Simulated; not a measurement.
**Ti$_{4}$O$_{5}$: 5 runs along one coordinate**

System: Ti$_{4}$O$_{5}$ (I4/m, 9 atoms in the cell).
Method: DFT PBEsol, scalar-relativistic, plane waves, PAW, no spin polarisation.

The 5 runs differ only in the geometry, by a strain of the cell at fixed fractional positions. Against run 3, the strain is εzz = η. The structure derives from a Materials Project entry.

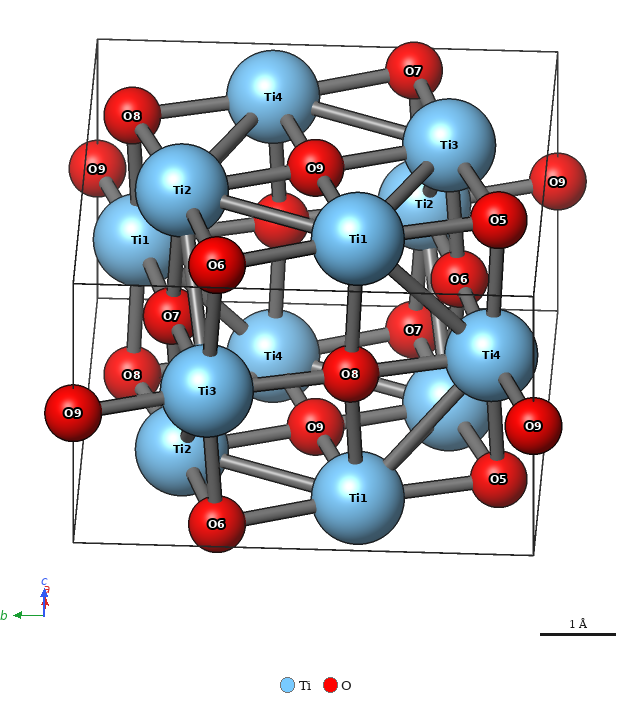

Figure 1. The structure of run 3 (ball-and-stick view of the cell 2 times as large as that of the calculation, set on its symmetry axes, seen at an oblique angle; atoms are numbered from 1 in the order of the input). An atom can appear more than once, as a periodic image.

**Input of run 3**
```yaml
crystal:
  lattice:
    - [-3.1083802568, 3.1083802568, 2.0615458146]
    - [3.1083802568, -3.1083802568, 2.0615458146]
    - [3.1083802568, 3.1083802568, -2.0615458146]
  atoms:
    - { symbol: Ti, position: [0.6070478066, 0.2153590663, 0.8224068729] }
    - { symbol: Ti, position: [0.2153590663, 0.3929521934, 0.6083112597] }
    - { symbol: Ti, position: [0.7846409337, 0.6070478066, 0.3916887403] }
    - { symbol: Ti, position: [0.3929521934, 0.7846409337, 0.1775931271] }
    - { symbol: O, position: [0.9080872218, 0.3075578076, 0.2156450294] }
    - { symbol: O, position: [0.3075578076, 0.0919127782, 0.3994705858] }
    - { symbol: O, position: [0.6924421924, 0.9080872218, 0.6005294142] }
    - { symbol: O, position: [0.0919127782, 0.6924421924, 0.7843549706] }
    - { symbol: O, position: [0.5, 0.5, 0.0] }
basis:
  ecutwfc: 420
kpoints:
  mp_grid: { grid: [12, 12, 12] }
hamiltonian:
  xc: pbesol
scf:
  occupations: { method: gaussian, width: 0.15 }
output:
  forces: true
  stress: true
  eigenvalues: true
```

Command:
```bash
dft run input.yaml --threads 2 --pin off --max-ram 5120MiB --backend cpu --events-out ev --progress --plain --runs-dir out
```

Run 4 differs from it as follows:
```diff
-    - [-3.1083802568, 3.1083802568, 2.0615458146]
-    - [3.1083802568, -3.1083802568, 2.0615458146]
-    - [3.1083802568, 3.1083802568, -2.0615458146]
+    - [-3.1083802568, 3.1083802568, 2.11308446]
+    - [3.1083802568, -3.1083802568, 2.11308446]
+    - [3.1083802568, 3.1083802568, -2.11308446]
```

**Results, with one run withheld**

```csv
run,strain parameter η (%),"free energy per atom, from the lowest run given (meV)",pressure (GPa)
1,−5.0000,81.22,53.30
2,−2.5000,26.29,42.60
3,0.0000,0.00,34.06
4,2.5000,?,?
5,5.0000,6.81,21.80
```

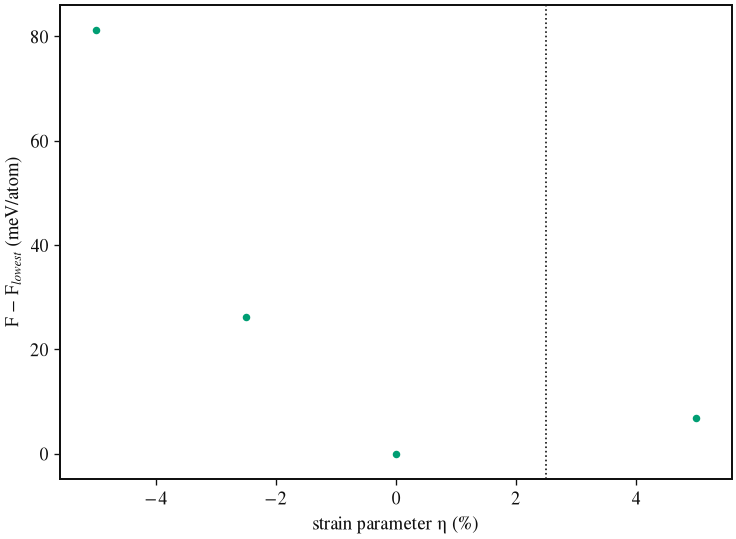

Figure 2. Free energy per atom of the runs given; the dotted line marks run 4.

Fit the runs given and predict run 4.

A quadratic polynomial in the coordinate, fitted to the 4 runs given, misses them by at most 1.93 meV per atom. With x = η + 0.6250, it reads F = 3.8498 − 9.6056 x + 1.8088 x² (meV per atom). At run 4 it gives −8.50 meV per atom, and the run itself gives −4.72. The fit has its minimum at η = 2.0302 %. The fit misses that run by 3.78 meV per atom.

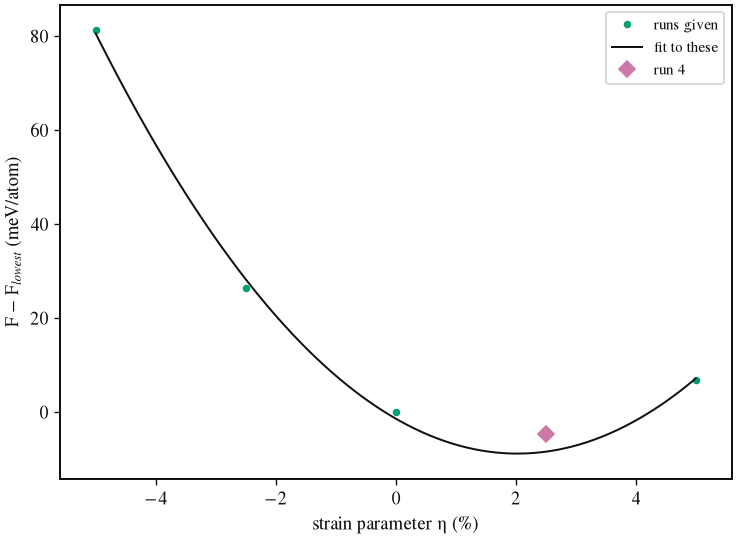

Figure 3. The fit and the withheld run.

**Output, shortened to warnings, some set-up lines, iterations and results (run 4)**
```
Basis set: ecut = 420 eV, 1583 PW (Γ), exchange–correlation on 72×72×72 points (8 copies of the dense FFT grid, shifted against one another)
Symmetry: 8 space group operations
k-points: 242 of 1728
Initial density: superposition of atomic densities (neutral atoms: chi_scale 0, normalization atom), corrected by the library's trained network
[...]
SCF iter   1: F=—  HF=-12711.658815 eV  |F-HF|=—  |Δ(HF+E_count)|=         —  Δρ=1.59e-2  dr2=1.31e-1  ethr=1.77e-3  ⟨swp⟩=4.2  Hψ=43256  notcnv=0
SCF iter   2: F=—  HF=-12711.653139 eV  |F-HF|=—  |Δ(HF+E_count)|=   5.68e-3  Δρ=1.49e-2  dr2=1.18e-1  ethr=1.68e-4  ⟨swp⟩=2.0  Hψ=23831  notcnv=0  defer=369
SCF iter   3: F=—  HF=-12711.617598 eV  |F-HF|=—  |Δ(HF+E_count)|=   3.55e-2  Δρ=1.64e-3  dr2=1.55e-3  ethr=1.52e-4  ⟨swp⟩=2.0  Hψ=18620  notcnv=0  defer=369
SCF iter   4: F=—  HF=-12711.617405 eV  |F-HF|=—  |Δ(HF+E_count)|=   1.93e-4  Δρ=4.85e-4  dr2=1.47e-4  ethr=1.99e-6  ⟨swp⟩=2.1  Hψ=17398  notcnv=0  defer=369
SCF iter   5: F=—  HF=-12711.617384 eV  |F-HF|=—  |Δ(HF+E_count)|=   2.06e-5  Δρ=9.02e-5  dr2=4.46e-6  ethr=1.88e-7  ⟨swp⟩=2.0  Hψ=16415  notcnv=0  defer=369
SCF iter   6: F=—  HF=-12711.617385 eV  |F-HF|=—  |Δ(HF+E_count)|=   1.26e-6  Δρ=2.43e-5  dr2=2.25e-7  ethr=5.72e-9  ⟨swp⟩=2.0  Hψ=20210  notcnv=0  defer=369
SCF iter   7: F=-12711.617386 eV  HF=-12711.617386 eV  |F-HF|=5.21e-9  |Δ(HF+E_count)|=   1.14e-7  Δρ=4.48e-6  dr2=7.75e-9  ethr=1.28e-10  ⟨swp⟩=11.3  Hψ=48396  notcnv=0
SCF 1 converged in 7 iterations: F = -12711.617386 eV  dr2 = 7.75e-9
SCF converged after 7 iterations
Free energy (F): -12711.617386 eV
Harris-Foulkes:  -12711.617386 eV  (|F-HF|=5.21e-9)
Internal energy: -12711.585608 eV  (E = F + TS)
E sigma→0 (E₀):  -12711.601497 eV
Entropy (-TS):   -0.031778 eV (-3.531 meV/atom)
Fermi energy:    17.130099 eV
--- Per-component energies (eV) ---
  E_band       = -386.608813
  E_kinetic    = 2005.321111
  E_local      = -4285.142136  (includes V_loc(G=0)·N_el)
  E_nonlocal   = 279.129441
  E_hartree    = 1726.117095
  E_xc         = -764.236502
  E_vxc        = -971.509329  (∫ρ·V_xc dr)
  E_paw        = -4856.766022  (= ΣΔE_a)
  E_vpaw       = -866.655934  (= ΣTr[D̂ρ^β])
  E_aug_tail   = 0.012900  (compensation charges beyond the density's cutoff)
  E_ewald      = -6816.755471
  E_core_change = 0.733977  (= ΣΔE_core)
  E_smearing   = -0.031778  (= −TS)
  E_closure    = -0.000000  (closes the sum)
  Σ components = -12711.617386   (vs F -12711.617386, Δ=0.00e0)
--- Forces (eV/Å), atoms counted from 1 ---
  atom   1  Ti    -0.69397891     0.08193312     0.00000000
  atom   2  Ti    -0.08193312    -0.69397891    -0.00000000
  atom   3  Ti     0.08193312     0.69397891     0.00000000
  atom   4  Ti     0.69397891    -0.08193312     0.00000000
  atom   5  O     -0.85366423     0.53489425    -0.00000000
  atom   6  O     -0.53489425    -0.85366423     0.00000000
  atom   7  O      0.53489425     0.85366423     0.00000000
  atom   8  O      0.85366423    -0.53489425    -0.00000000
  atom   9  O      0.00000000    -0.00000000     0.00000000
  max |Σ_I F_I| component: 2.22e-16 eV/Å
--- Stress (GPa, compression-positive) ---
       42.355598      -0.000001       0.000000
        0.000001      42.355598       0.000000
        0.000000       0.000000      -3.031077
  P = ⅓ Tr σ = 27.2267 GPa (272.267 kbar)
```

Timing: 5 timed runs behind this (PBEsol single point; inputs of 9 atoms) needed 22 to 25 s of wall time each (median 24 s), on 2 threads of Arm Neoverse V2. The hosts were shared with other jobs. The program was a development build.
